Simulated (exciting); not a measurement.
# Energy of TaRu along an even scaling of the cell

System: TaRu (P4/mmm, 2 atoms in the cell).
Method: Kohn-Sham DFT of a periodic cell, PBEsol, all-electron LAPW+lo, shipped species files, no spin polarisation (exciting sodium).

The 7 runs differ only in the geometry, by an even scaling of the cell at fixed fractional positions. The structure derives from an entry of the Crystallography Open Database.

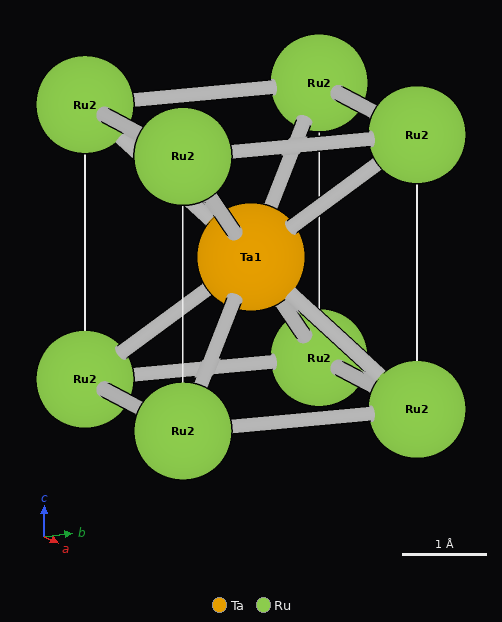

Figure 1. The structure of run 4 (ball-and-stick view of the cell of the calculation, seen slightly off an axis; atoms are numbered from 1 in the order of the input). An atom can appear more than once, as a periodic image.

## Input of run 4
```
<input>
  <title>TaRu</title>
  <structure speciespath="./" tshift="false">
    <crystal scale="1">
      <basevect>5.769333858482 0.000000000000 0.000000000000</basevect>
      <basevect>0.000000000000 5.769333858482 0.000000000000</basevect>
      <basevect>0.000000000000 0.000000000000 6.404281836357</basevect>
    </crystal>
    <species speciesfile="Ta.xml" rmt="2.3">
      <atom coord="0.500000000000 0.500000000000 0.500000000000"/>
    </species>
    <species speciesfile="Ru.xml" rmt="2.3">
      <atom coord="0.000000000000 0.000000000000 0.000000000000"/>
    </species>
  </structure>
  <groundstate do="fromscratch" ngridk="9 9 8" rgkmax="9" gmaxvr="14" lmaxapw="10" lmaxmat="10" lmaxvr="8" xctype="GGA_PBE_SOL" stype="Fermi Dirac" swidth="0.00183747" nempty="18" ValenceRelativity="iora*" epsengy="1e-05" epspot="1e-05" maxscl="60" tforce="true" outputlevel="normal"/>
  <properties>
    <chargedensityplot>
      <plot3d>
        <box grid="16 16 17">
          <origin coord="0 0 0"/>
          <point coord="1 0 0"/>
          <point coord="0 1 0"/>
          <point coord="0 0 1"/>
        </box>
      </plot3d>
    </chargedensityplot>
    <elfplot>
      <plot3d>
        <box grid="16 16 17">
          <origin coord="0 0 0"/>
          <point coord="1 0 0"/>
          <point coord="0 1 0"/>
          <point coord="0 0 1"/>
        </box>
      </plot3d>
    </elfplot>
    <exccplot>
      <plot3d>
        <box grid="16 16 17">
          <origin coord="0 0 0"/>
          <point coord="1 0 0"/>
          <point coord="0 1 0"/>
          <point coord="0 0 1"/>
        </box>
      </plot3d>
    </exccplot>
  </properties>
</input>
```

Command:
```bash
OMP_NUM_THREADS=1 exciting_smp
```

Run 3 has the same physical settings and fractional positions; its lattice vectors (Å) are:
```
   3.032509    0.000000    0.000000
   0.000000    3.032509    0.000000
   0.000000    0.000000    3.366254
```

## Results, with one run withheld

| run | volume per atom (Å³) | free energy per atom, from the lowest run given (meV) |
| --- | --- | --- |
| 1 | 14.846 | 28.89 |
| 2 | 15.162 | 9.75 |
| 3 | 15.478 | ? |
| 4 | 15.794 | 0.00 |
| 5 | 16.110 | 14.17 |
| 6 | 16.426 | 37.21 |
| 7 | 16.742 | 68.26 |

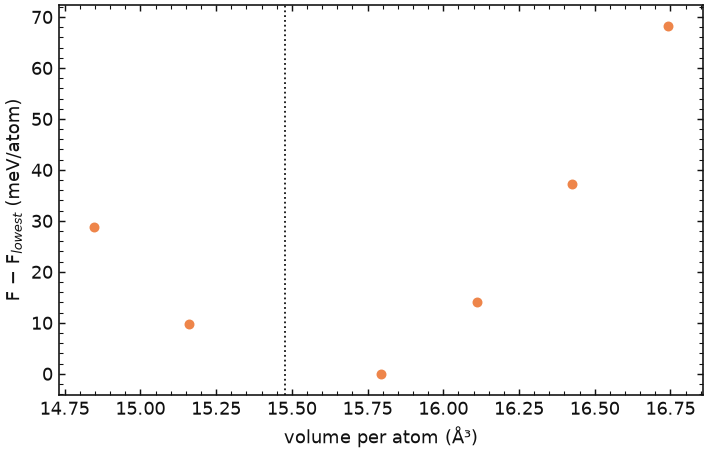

Figure 2. Free energy per atom of the runs given; the dotted line marks run 3.

Fit the runs given and predict run 3.

A cubic polynomial in V^(−2/3) (the Birch–Murnaghan form), fitted to the 6 runs given, misses them by at most 1.37 meV per atom. With x = V^(−2/3) − 0.15866 Å⁻², it reads F = 2.0844 − 3854.6 x + 1.2143e+06 x² − 1.183e+07 x³ (meV per atom). At run 3 it gives −0.42 meV per atom, and the run itself gives −4.23. The fit has its minimum at 15.583 Å³ per atom, where V d²F/dV² gives 272 GPa. Cell shape and fractional positions are held, so this is the stiffness under even scaling; the relaxed bulk modulus wasn't computed.

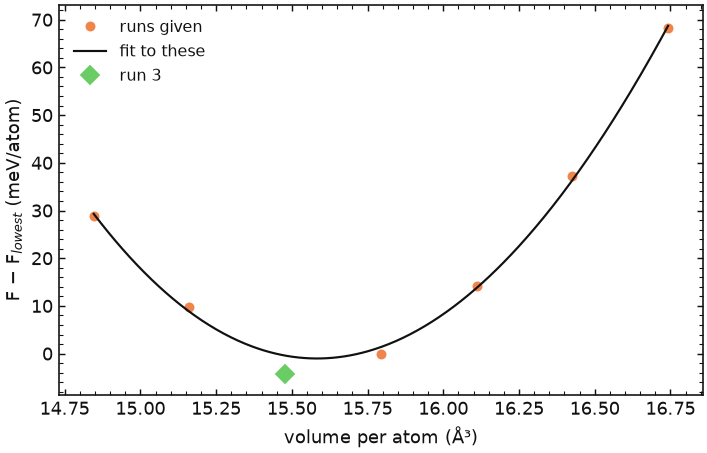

Figure 3. The fit and the withheld run.

## Some lines of the output (run 3)
```
[...]
 DOS at Fermi energy (states/Ha/cell)       :        72.23004678
 Absolute change in total energy   (target) :  0.218906E-04  ( 0.100000E-04)
 Total energy                               :    -20151.07122599
 Fermi energy                               :         0.52707990
 DOS at Fermi energy (states/Ha/cell)       :        72.23003515
 Absolute change in total energy   (target) :  0.187939E-04  ( 0.100000E-04)
 Total energy                               :    -20151.07122574
 DOS at Fermi energy (states/Ha/cell)       :        72.23002693
 Absolute change in total energy   (target) :  0.246324E-06  ( 0.100000E-04)
 Total energy                               :    -20151.07122841
 DOS at Fermi energy (states/Ha/cell)       :        72.23002349
 Absolute change in total energy   (target) :  0.267198E-05  ( 0.100000E-04)
 Total energy                               :    -20151.07122817
 DOS at Fermi energy (states/Ha/cell)       :        72.23003240
```

Notes: Spin–orbit coupling is left out, which matters for Ta.

Wall time of the runs with 2 atoms in the input: PBEsol equation of state (6 runs), 81 s to 2.1 min each; PBEsol single point, 2.2 min. They ran on one thread of AMD EPYC 7R43 (Zen 3). Each time covers all that its run computed. The hosts were shared with other jobs, which can slow a run.
